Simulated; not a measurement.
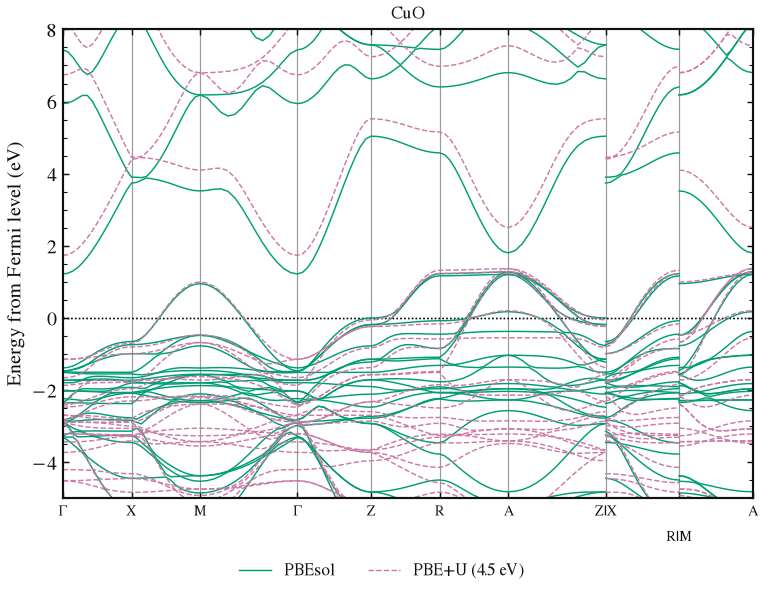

Band structures of CuO, space group P4/mmm (No. 123), 6 atoms in the cell (a = 4.161 Å, c = 3.888 Å (tetragonal axes)), by two methods on the same cell. Each is counted from its own Fermi level.

> What changes from one method to the other?

Both give a metal. Levels within 1 eV of the Fermi level in either run differ by 0.07 eV on average and by 0.31 eV at most (between R and A). Filled levels 1 to 5 eV under it lie 0.70 eV deeper on average in PBE+U (4.5 eV) than in PBEsol.

Settings. PBEsol: built-in PAW, no spin polarisation, no spin-orbit coupling, 7×7×7 k mesh, 420 eV cutoff, Fermi-Dirac smearing of 0.05 eV. PBE+U (4.5 eV): Cu d U = 4.5 eV, built-in PAW, no spin polarisation, no spin-orbit coupling, 7×7×7 k mesh, 420 eV cutoff, Fermi-Dirac smearing of 0.05 eV.

The cell is at −6 GPa in PBEsol and 4 GPa in PBE+U (4.5 eV). An odd number of electrons without spin polarisation forces a metal; a magnetic or distorted state may lie lower. The run has no spin polarisation, though such a crystal can be magnetic. The usual form of CuO is monoclinic. PBEsol: semilocal functionals often make such compounds metallic where correlation or magnetic order opens a gap, which also shifts bond lengths. PBEsol: the PAW data sets were made with another functional.

Wall-clock times with 6 atoms in the input: PBE+U band structure, 20 s on 2 threads of Arm Neoverse V1; PBEsol band structure, 30 s on one thread of Intel Xeon at 2.3 GHz. Launch command of the longer: `dft run input.yaml --threads 1 --pin off --max-ram 3584MiB --backend cpu --events-out ev --progress --plain --runs-dir out`. Each time covers all that its run computed. The hosts were shared, so the times are rough. The program was a development build.
